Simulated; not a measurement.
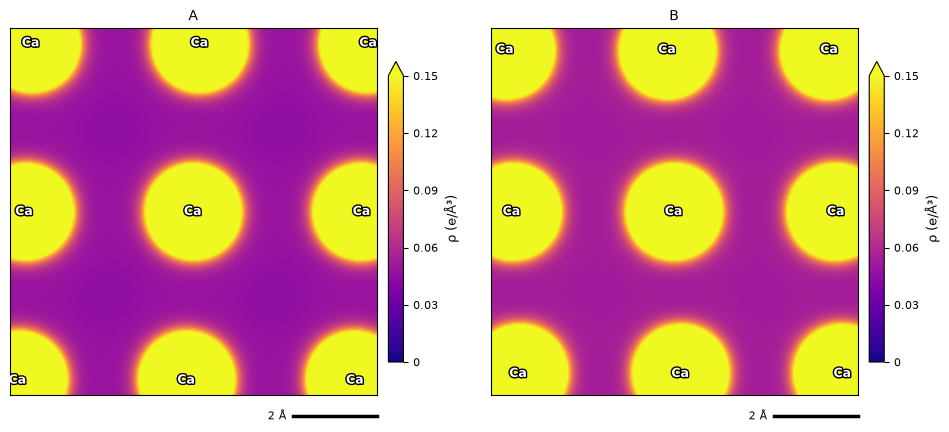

Ca. The valence electron density of two cells that differ in size and shape, on the (101) plane of each (indices in the axes of the calculation cell), at one length scale and on one colour scale: A has 45.4 Å³ an atom and B 41.9.

Space group I4/mmm.

Level of theory: DFT PBE, scalar-relativistic, plane waves, PAW.

Core electrons are frozen (PAW), and the valence fields are smoothed inside the atomic spheres.

> What changes from the larger cell to the smaller?

From the larger cell to the smaller, one Ca–Ca contact goes from 4.03 to 3.87 Å, and the density at its midpoint from 0.05 to 0.05 e/Å³, the ELF there from 0.40 to 0.35; the pressure goes from −1.1 to 0.1 GPa.

Time and hardware: of two timed runs behind this (PBE single point), the shorter took 6.5 s of wall time and the longer 7.4 s, on one thread of Arm Neoverse V1. The hosts were shared, so the times are rough. The program was a development build.
